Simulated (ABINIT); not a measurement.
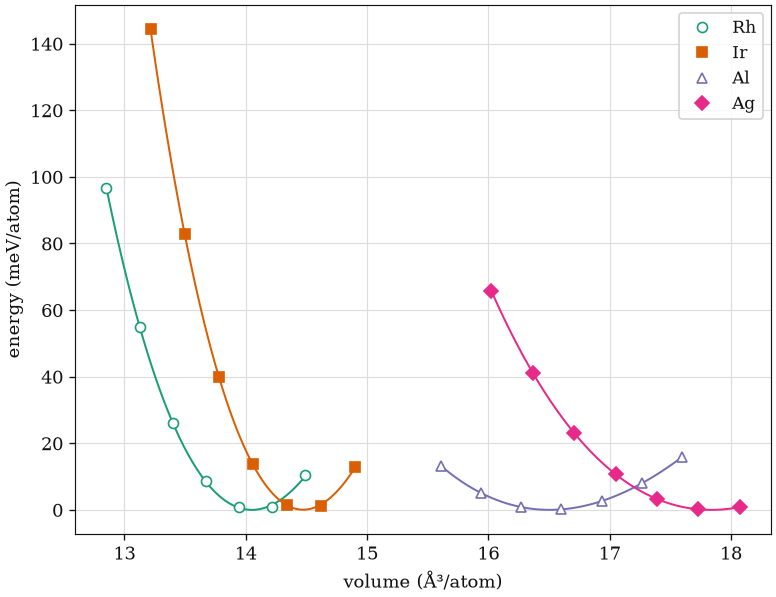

Plotted: energy against volume, with one curve for each element, for Ag, Al, Ir and Rh (all in space group Fm-3m (No. 225)).

Method: plane-wave DFT, no spin polarisation; energies at scaled volumes of the given cell, shape and fractions fixed, counted from the fit's minimum, third-order Birch-Murnaghan fit (ABINIT 10.8.3). Level: PBE.

```json
{"setting": "occupations", "value": "Fermi–Dirac"}
{"setting": "smearing width", "value": "0.05 eV"}
{"setting": "potentials", "value": "JTH PAW PBE v2.0"}
```

Settings that differ: Rh: wave cutoff 435 eV, k mesh 12×12×12; Ir: wave cutoff 435 eV, k mesh 12×12×12; Al: wave cutoff 408 eV, k mesh 11×11×11; Ag: wave cutoff 463 eV, k mesh 11×11×11.

**Order the curves by fitted equilibrium volume, smallest first.**

Rh 14.050, Ir 14.473, Al 16.504, Ag 17.836 Å³/atom.

**Order the curves by fitted bulk modulus, smallest first.**

Al 78.9, Ag 88.6, Rh 250.8, Ir 342.3 GPa.

Limits of the calculation: pressures at fixed basis lie under the slope of the energies.

The computed values:

Rh:
```tsv
volume (Å³/atom)	energy (meV/atom)
12.85	96.79
13.12	54.88
13.40	26.13
13.67	8.64
13.94	0.92
14.22	1.00
14.49	10.40
```

Ir:
```tsv
volume (Å³/atom)	energy (meV/atom)
13.22	144
13.50	83
13.78	40
14.06	14
14.34	1
14.62	1
14.90	13
```

Al:
```tsv
volume (Å³/atom)	energy (meV/atom)
15.61	13.31
15.94	5.07
16.27	0.84
16.60	0.17
16.93	2.61
17.27	8.00
17.60	15.92
```

Ag:
```tsv
volume (Å³/atom)	energy (meV/atom)
16.03	65.68
16.37	41.15
16.71	23.10
17.05	10.71
17.39	3.29
17.73	0.18
18.07	0.83
```

Cost: 4 timed runs behind this (PBE equation of state) needed 12 to 66 s of wall time each, on one thread of Arm Neoverse V1 or Arm Neoverse V2. The hosts were shared with other jobs, which can slow a run.
